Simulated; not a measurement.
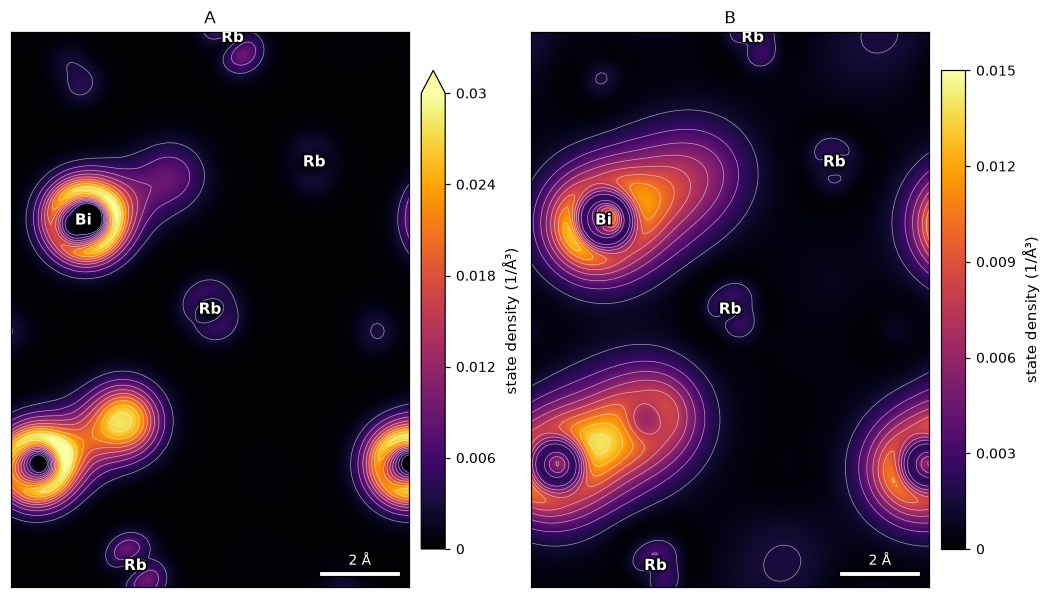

Rb$_{3}$Bi$_{2}$: densities of the states in two energy windows, on the (011) plane of the conventional cell.

Space group C2/c; spin-polarised. Spin-orbit coupling, left out here, splits and shifts the levels of such heavy elements, by tenths of an eV up to several eV. The cell comes from a database of computed structures, not from a measurement.

These are results of DFT PBE, scalar-relativistic, plane waves, PAW, not measurements.

In a PAW calculation such maps are meaningful between the atoms, not at the nuclei.

### The windows, about the Fermi level, are −10.62 to −10.33 eV and −2.5 to −1.1 eV. Which panel shows which?

Panel A: −10.62 to −10.33 eV, a separate group of bands, mainly Bi 6s (80 %) and Rb 4p (10 %).
Panel B: −2.5 to −1.1 eV, a separate group of bands, mainly Bi 6p (85 %) and Rb 5s (10 %).
The characters are Löwdin shares on a minimal set of atomic orbitals. At the bottom of an sp band the diffuse p orbitals of such a set take a share of s-like charge between the atoms, so the p share there is overstated.

The run took 120 s on 2 threads of Arm Neoverse V1, with other jobs on the host, peak memory 2 GiB.
